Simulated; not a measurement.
## Single-point calculation of LiNbO3 (part 2 of 2)

Continued. System: LiNbO3 (slab, 20 atoms in the cell). Method: DFT PBE, scalar-relativistic, plane waves, PAW, no spin polarisation; cutoff 420 eV, 6×6×1 k-mesh, Gaussian smearing of 0.05 eV. The structure derives from an entry of the Crystallography Open Database.

Geometry of the input (Å; fractional positions):
```
5.1895  0.0000  0.0000
-2.5948  4.4942  0.0000
0.0000  0.0000  23.4629
Nb 0.3333  0.6667  0.3197
Li 0.0000  0.0000  0.3508
O  0.6195  0.6283  0.3817
O  0.0088  0.3805  0.3817
O  0.3717  0.9912  0.3817
Nb 0.6667  0.3333  0.4192
Li 0.3333  0.6667  0.4504
O  0.3421  0.2949  0.4812
O  0.7051  0.0472  0.4812
O  0.9528  0.6579  0.4812
Nb 0.0000  0.0000  0.5188
Li 0.6667  0.3333  0.5499
O  0.2861  0.9616  0.5808
O  0.6754  0.7139  0.5808
O  0.0384  0.3246  0.5808
Nb 0.3333  0.6667  0.6183
Li 0.0000  0.0000  0.6495
O  0.0088  0.6283  0.6803
O  0.3717  0.3805  0.6803
O  0.6195  0.9912  0.6803
```

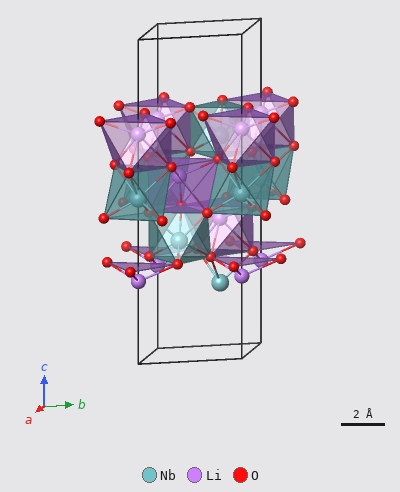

Figure 1. The structure as given in the input (polyhedral view of the cell of the calculation, with the vacuum cut short, seen slightly off an axis; polyhedra are completed across the faces of the cell).

## Output, continued
```
--- Per-component energies (eV) ---
  E_band       = -2262.670128
  E_kinetic    = 3734.073344
  E_local      = -109247.486114  (includes V_loc(G=0)·N_el)
  E_nonlocal   = 909.852024
  E_hartree    = 52626.808946
  E_xc         = -1618.322961
  E_vxc        = -2019.532853  (∫ρ·V_xc dr)
  E_paw        = -14264.386036  (= ΣΔE_a)
  E_vpaw       = -896.928699  (= ΣTr[D̂ρ^β])
  E_aug_tail   = 0.028822  (compensation charges beyond the density's cutoff)
  E_efield     = 0.087281  (sawtooth field / dipole correction)
  E_vefield    = 3.682125  (∫n·V_field dr)
  E_ewald      = 42019.920179
  E_smearing   = -0.044120  (= −TS)
  E_closure    = -0.000000  (closes the sum)
  Σ components = -25839.468635   (vs F -25839.468635, Δ=0.00e0)
--- Forces (eV/Å), atoms counted from 1 ---
  atom   1  Nb     0.00000000     0.00000000     3.72568881
  atom   2  Li     0.00000000    -0.00000000     0.81512262
  atom   3  O     -1.25424502     0.81669887    -2.25097318
  atom   4  O      1.33440448     0.67785861    -2.25097318
  atom   5  O     -0.08015946    -1.49455749    -2.25097318
  atom   6  Nb     0.00000000    -0.00000000     3.69861294
  atom   7  Li     0.00000000     0.00000000     0.46507799
  atom   8  O      0.63815086     0.48776535    -1.20370544
  atom   9  O     -0.74149262     0.30877218    -1.20370544
  atom  10  O      0.10334176    -0.79653753    -1.20370544
  atom  11  Nb     0.00000000    -0.00000000     3.13590319
  atom  12  Li     0.00000000     0.00000000     0.49582939
  atom  13  O     -0.85600333     0.74218905    -1.27774147
  atom  14  O      1.07075624     0.37022611    -1.27774147
  atom  15  O     -0.21475291    -1.11241516    -1.27774147
  atom  16  Nb     0.00000000    -0.00000000     3.15631349
  atom  17  Li     0.00000000     0.00000000     0.45615759
  atom  18  O      1.35915277    -0.13851407    -0.58383329
  atom  19  O     -0.55961968     1.24631786    -0.58383329
  atom  20  O     -0.79953309    -1.10780379    -0.58383329
  max |Σ_I F_I| component: 5.41e-5 eV/Å
--- Stress (GPa, compression-positive) ---
       -1.440456      -0.000000      -0.000000
        0.000000      -1.440456      -0.000000
       -0.000000       0.000000      -2.399727
  P = ⅓ Tr σ = -1.7602 GPa (-17.602 kbar)
--- Band table (eV; the first three rows and the last of 8) ---
  k-point 0: bands = ["-56.9211", "-56.8739", "-56.0516", "-54.9052", "-46.3662", "-45.1901", "-44.1153", "-43.3700", "-33.1947", "-33.1947", "-33.0962", "-32.9973", "-32.8853", "-32.8853", "-32.2939", "-32.2939", "-32.1616", "-31.1620", "-31.1620", "-31.0299", "-19.6231", "-19.1304", "-19.1304", "-18.3457", "-17.8930", "-17.8930", "-17.3182", "-16.8783", "-16.8783", "-16.1523", "-15.7154", "-15.7154", "-6.7479", "-6.7479", "-6.5956", "-6.4401", "-6.4401", "-6.0307", "-5.4778", "-5.4778", "-5.0668", "-4.9494", "-4.9329", "-4.9329", "-4.4031", "-4.4031", "-4.0865", "-3.8532", "-3.6640", "-3.6640", "-3.5204", "-3.4647", "-3.4647", "-2.8223", "-2.7308", "-2.7308", "-2.4926", "-2.1683", "-2.1683", "-1.6882", "-1.3136", "-1.3136", "-1.1384", "-1.0448", "-0.9225", "-0.7381", "-0.7381", "-0.5779", "-0.5779", "-0.3371", "-0.1587", "-0.1587", "0.5355", "0.5355", "1.7583", "1.9395", "1.9395", "2.7132", "2.7955", "2.7955", "3.0215", "3.9035", "3.9357", "3.9357", "4.7206", "5.3538", "5.3538", "5.5638"]
  k-point 1: bands = ["-56.9210", "-56.8739", "-56.0516", "-54.9051", "-46.3663", "-45.1901", "-44.1153", "-43.3700", "-33.1988", "-33.1953", "-33.0910", "-33.0004", "-32.8851", "-32.8844", "-32.2943", "-32.2941", "-32.1618", "-31.1624", "-31.1621", "-31.0298", "-19.5809", "-19.1517", "-19.1306", "-18.3025", "-17.9273", "-17.8968", "-17.2745", "-16.9153", "-16.8830", "-16.1216", "-15.7582", "-15.7297", "-6.8586", "-6.7724", "-6.5425", "-6.4660", "-6.3214", "-6.0030", "-5.5798", "-5.4129", "-5.1148", "-4.9967", "-4.8542", "-4.7350", "-4.5050", "-4.3403", "-4.0977", "-4.0132", "-3.6962", "-3.6353", "-3.5180", "-3.4478", "-3.3563", "-2.9290", "-2.7389", "-2.6266", "-2.4246", "-2.2588", "-2.1232", "-1.7261", "-1.4425", "-1.3137", "-1.0210", "-0.9673", "-0.8858", "-0.7632", "-0.7415", "-0.5397", "-0.5017", "-0.3515", "-0.3079", "-0.1990", "0.5102", "0.5464", "1.6527", "1.9163", "2.0119", "2.6492", "2.7613", "2.7800", "3.2065", "3.8734", "3.9260", "3.9586", "4.7149", "4.8982", "5.3268", "5.5378"]
  k-point 2: bands = ["-56.9209", "-56.8740", "-56.0516", "-54.9051", "-46.3663", "-45.1902", "-44.1153", "-43.3700", "-33.2063", "-33.1966", "-33.0811", "-33.0069", "-32.8848", "-32.8829", "-32.2951", "-32.2944", "-32.1623", "-31.1634", "-31.1625", "-31.0298", "-19.4808", "-19.2048", "-19.1301", "-18.2142", "-17.9943", "-17.9028", "-17.1926", "-16.9859", "-16.8908", "-16.0588", "-15.8555", "-15.7583", "-7.0221", "-6.8054", "-6.5898", "-6.4447", "-6.0704", "-5.8895", "-5.5959", "-5.3979", "-5.1409", "-4.9952", "-4.8643", "-4.6293", "-4.4413", "-4.3825", "-4.2155", "-4.0379", "-3.8292", "-3.6086", "-3.5439", "-3.2532", "-3.0822", "-3.0550", "-2.8694", "-2.6108", "-2.4830", "-2.2881", "-2.1163", "-1.8010", "-1.5098", "-1.1633", "-1.1432", "-0.8800", "-0.7915", "-0.7442", "-0.6896", "-0.5075", "-0.4764", "-0.4084", "-0.2856", "-0.1971", "0.4515", "0.5694", "1.5907", "1.7728", "1.8979", "2.5011", "2.7583", "2.8077", "3.5043", "3.7513", "3.8093", "3.9039", "3.9801", "4.9984", "5.3592", "5.5291"]
  k-point 7: bands = ["-56.9208", "-56.8741", "-56.0516", "-54.9051", "-46.3663", "-45.1902", "-44.1153", "-43.3701", "-33.2103", "-33.1987", "-33.0731", "-33.0127", "-32.8843", "-32.8819", "-32.2956", "-32.2947", "-32.1626", "-31.1639", "-31.1630", "-31.0297", "-19.3482", "-19.2853", "-19.1454", "-18.0810", "-18.0809", "-17.9387", "-17.0728", "-17.0624", "-16.9307", "-15.9667", "-15.9423", "-15.8123", "-7.1434", "-6.9709", "-6.4790", "-6.1226", "-6.0025", "-5.9854", "-5.4678", "-5.4058", "-5.3227", "-4.8609", "-4.8011", "-4.7178", "-4.4484", "-4.3430", "-4.3335", "-4.1136", "-3.7679", "-3.6382", "-3.3950", "-3.3461", "-3.1308", "-3.0482", "-2.8358", "-2.6579", "-2.3723", "-2.3563", "-2.0942", "-1.7645", "-1.5381", "-1.4824", "-0.9621", "-0.9120", "-0.8253", "-0.6093", "-0.5743", "-0.5090", "-0.4544", "-0.4023", "-0.3432", "0.0945", "0.3440", "0.6043", "1.4914", "1.6174", "1.7724", "2.4255", "2.7370", "2.8042", "3.3021", "3.5132", "3.7699", "3.8411", "3.9883", "5.0082", "5.2074", "5.2689"]
```

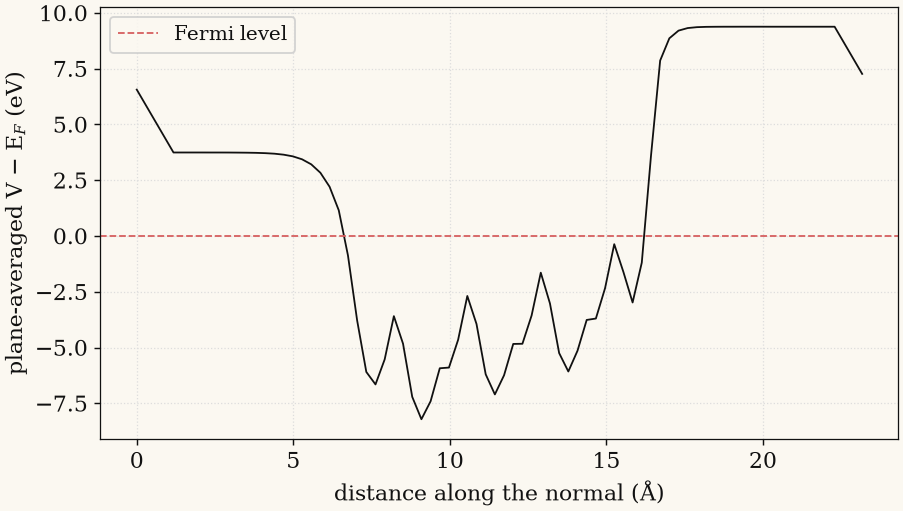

Figure 2. Plane average of the electrostatic potential energy of an electron across the cell, from the Fermi level. The vacuum level lies 9.38 eV above the Fermi level on the upper side and 3.74 eV on the lower.

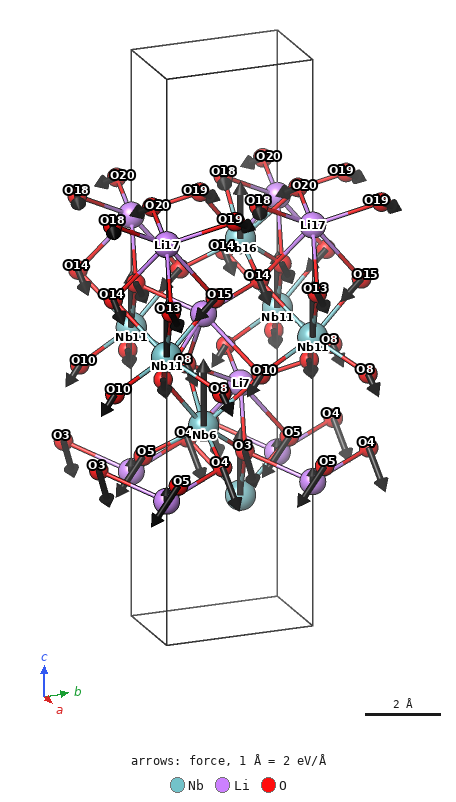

Figure 3. Forces on the atoms as black arrows (ball-and-stick view of the cell of the calculation, with the vacuum cut short, seen slightly off an axis; bonded neighbours outside the cell are drawn too; atoms are numbered from 1 in the order of the input). The largest act on Nb1 (3.73 eV/Å); Nb6 (3.70 eV/Å); Nb16 (3.16 eV/Å); Nb11 (3.14 eV/Å), among others. The geometry is not a stationary point of this energy.

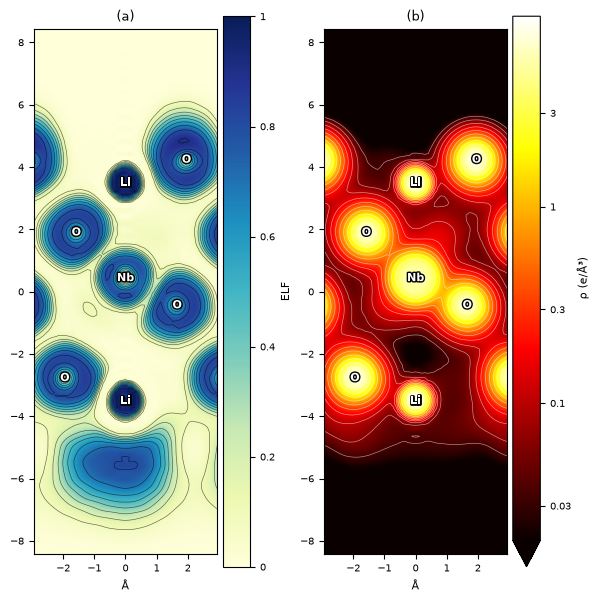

Figure 4. (a) ELF; (b) valence electron density on the (11̄0) plane of the calculation cell, a cut from vacuum to vacuum. Nb–O (1.88 Å): ρ is about 1.2 e/Å³ halfway; the ELF peaks at about 0.80 in the valence shell of O, 0.5 Å from its nucleus, and drops to about 0.30 between the two atoms (no shared pair; the contact is polar). Li–O (2.08 Å): the density is about 0.27 e/Å³ at the midpoint; the ELF is about 0.55 at the midpoint. Nb–O (2.16 Å): ρ is about 0.59 e/Å³ halfway; the ELF peaks at about 0.80 in the valence shell of O, 0.6 Å from its nucleus, and drops to about 0.20 between the two atoms; a polar contact without a shared pair, in a metal. Li–O (2.27 Å): ρ at the midpoint is about 0.18 e/Å³; the ELF is about 0.40 at the midpoint (a polar contact without a shared pair, in a metal). The density dies away to nearly zero in the vacuum. The strong features right at Li and Nb lie inside the PAW spheres (semicore, d or f shells) and say nothing about bonding. The fields are those of the smooth PAW valence density.

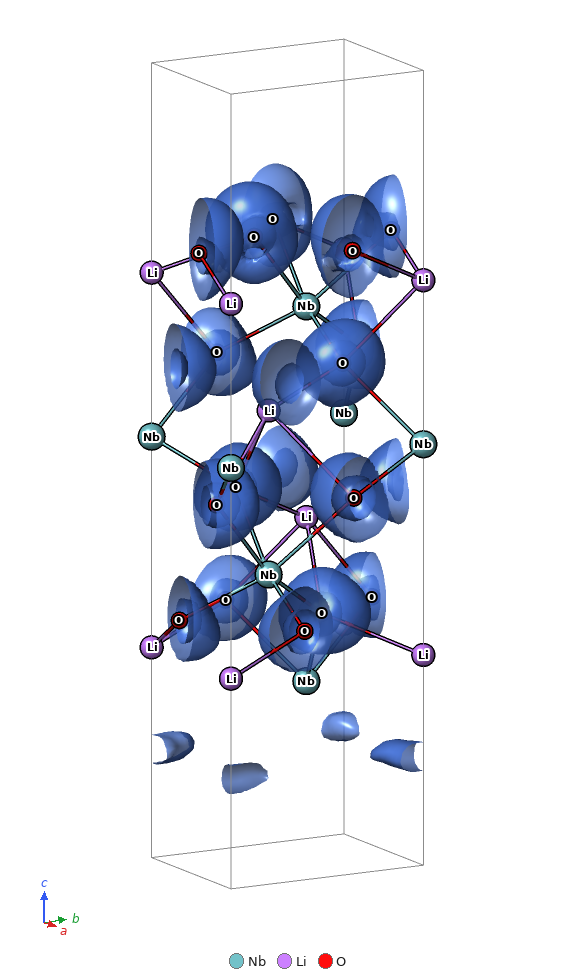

Figure 5. Isosurface of the ELF at 0.75 (blue), seen slightly off an axis. Only the valence region is drawn (cores and ρ < 0.01 e/Å³ removed). Sticks mark near contacts. Counts are for one cell; the picture repeats the cell along the surface.  Values along some short contacts: Nb–O (1.88 Å): the ELF peaks at about 0.80 in the valence shell of O, 0.5 Å from its nucleus, and drops to about 0.25 between the two atoms; no shared pair; the contact is polar. Li–O (2.08 Å): the ELF is about 0.55 at the midpoint.

A run of the PBE single point behind this (20 atoms in its input) took 20 s on 2 threads of Intel Xeon 6975P-C (Granite Rapids), with a peak memory of 1.1 GiB. Command: `dft run input.yaml --threads 2 --pin off --max-ram 5120MiB --backend cpu --events-out ev --progress --plain --runs-dir out`. The host was shared, and the program was a development build.
